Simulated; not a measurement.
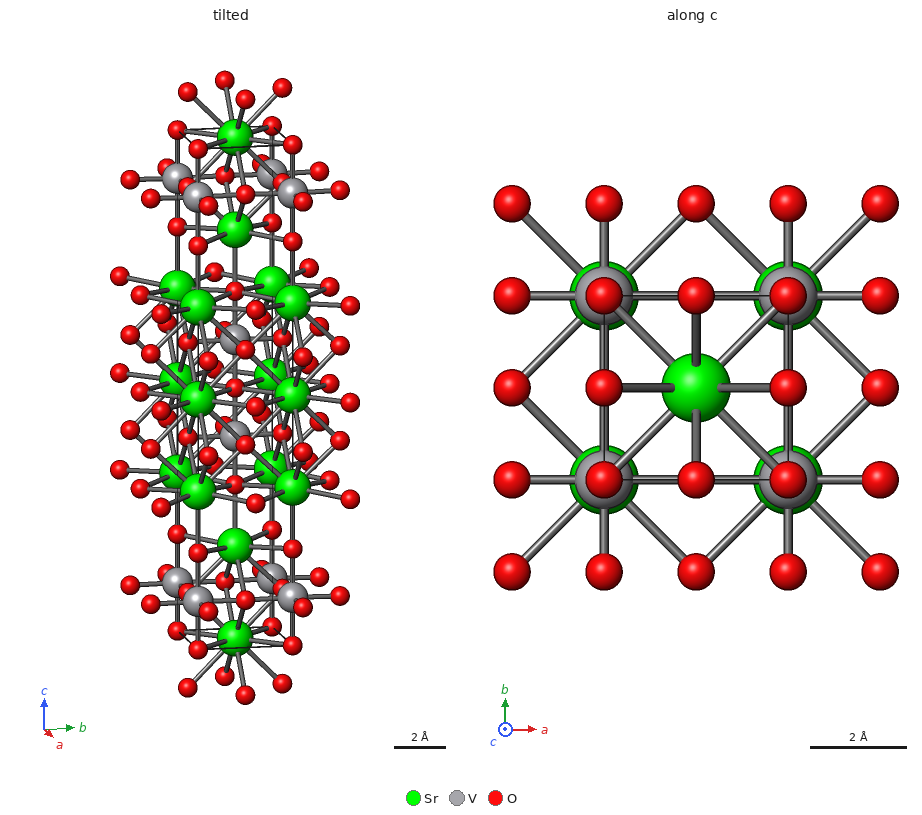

A ball-and-stick rendering, viewed slightly off an axis and along the c axis. The conventional unit cell is drawn as a box. A few atoms beyond the faces are included.

The box has a = 3.84 Å, b = 3.84 Å, c = 20.26 Å, α = 90.00°, β = 90.00°, γ = 90.00°.

The composition is Sr₃V₂O₇.

Q: What are the crystal system and the lattice centring?

A: Body-centred tetragonal.

Q: What is V bonded to?

A: Each V has six O in an octahedral arrangement at about 1.9 Å.

Q: Describe the connectivity.

A: With all bonds counted the structure is a three-dimensional framework. Leaving out the bonds to Sr, what remains is V2O7 layers parallel to (001).

Its origin is a measured structure from the Crystallography Open Database. Earlier steps of the study may have refined or changed the cell and positions. The program was used for an electronic-structure calculation on it.

Run time: a run of the calculation behind this (12 atoms in its input) took 96 s (wall time) on 2 threads of Arm Neoverse V2, with a peak memory of 0.83 GiB. The host was shared with other jobs. The program was a development build.
